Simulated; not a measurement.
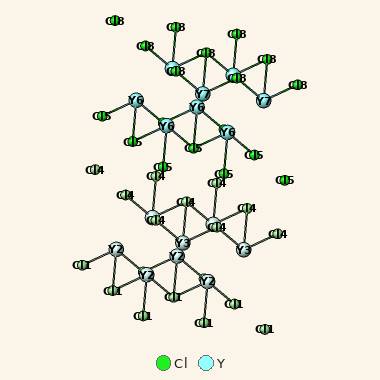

The system is a bilayer of two YCl sheets (8 atoms in the cell); the picture shows the structure at the first grid point; the lower layer is drawn fainter. The upper layer of a bilayer is slid over the lower one; relaxed at each slide: nothing; the origin of the map has Cl5 above Cl4; the distance between the facing planes is held at 3.56 Å. Places are given modulo a cell vector. The map is drawn in real space over the plane of the slide. The scan uses a 6 × 6 grid; 10 points were computed and 26 follow by symmetry. Energies: meV/Å², counted from the lowest grid point. At a held distance the lowest stacking need not be the one that binds best once the distance relaxes. Computed with DFT PBE+D3(BJ), scalar-relativistic, plane waves, PAW. Settings: cutoff 420 eV, k-mesh 9×9×1, gaussian smearing 0.1 eV, no spin polarisation.

Its coordinates:

```xyz
8
Lattice="3.6876 0.0000 0.0000 -1.8438 3.1936 0.0000 0.0000 0.0000 30.2242" Properties=species:S:1:pos:R:3 pbc="T T T"
Cl    0.0000    0.0000    4.5000
Y     0.0000    2.1291    6.2671
Y     1.8438    1.0645    9.0950
Cl    0.0000    0.0000   10.8621
Cl    0.0000    0.0000   14.4221
Y     0.0000    2.1291   16.1892
Y     1.8438    1.0645   19.0171
Cl    0.0000    0.0000   20.7842
```

Range: slide of the upper layer along the first cell vector from 0.000 to 0.833; slide of the upper layer along the second cell vector from 0.000 to 0.833.

Q: What landscape does the calculation give?

A: The lowest grid point is at (4/6, 2/6) of the cell vectors. A higher local minimum lies near (2/6, 4/6) of the cell vectors (0.07 meV/Å² above the lowest at that grid point). The highest grid point, (0/6, 0/6) of the cell vectors, lies 1.54 meV/Å² above the lowest. On the interpolated surface the easiest way out of the lowest well to the well at (2/6, 4/6) of the cell vectors passes a barrier of about 0.19 meV/Å². Facing atoms of the upper layer at the lowest point: Cl above Y of a deeper plane, the Y behind them above Cl; at the highest: Cl above Cl, the Y behind them above Y.

```
second ↓, first →   0/6   1/6   2/6   3/6   4/6   5/6
              5/6  1.19  0.70  0.22  0.22  0.70  1.19
              4/6  0.52  0.22  0.07  0.22  0.52  0.67
              3/6  0.19  0.22  0.22  0.19  0.17  0.17
              2/6  0.52  0.70  0.52  0.17  0.00  0.17
              1/6  1.19  1.19  0.67  0.17  0.17  0.67
              0/6  1.54  1.19  0.52  0.19  0.52  1.19
```

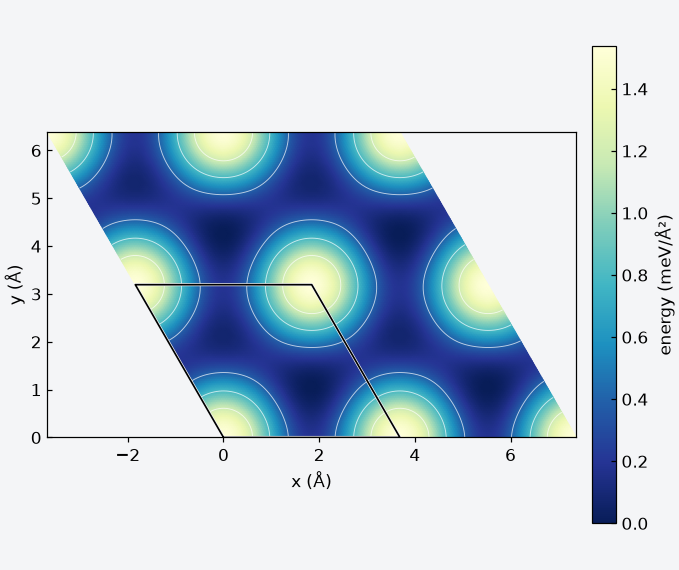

In the figure: a smooth colour map with a few white contour lines, the outline of one cell of the 2 × 2 shown. Between grid points the surface is interpolated.

Time for the 10 points that were run: 7 min on 1 thread of Arm Neoverse V1, with other jobs on the host.
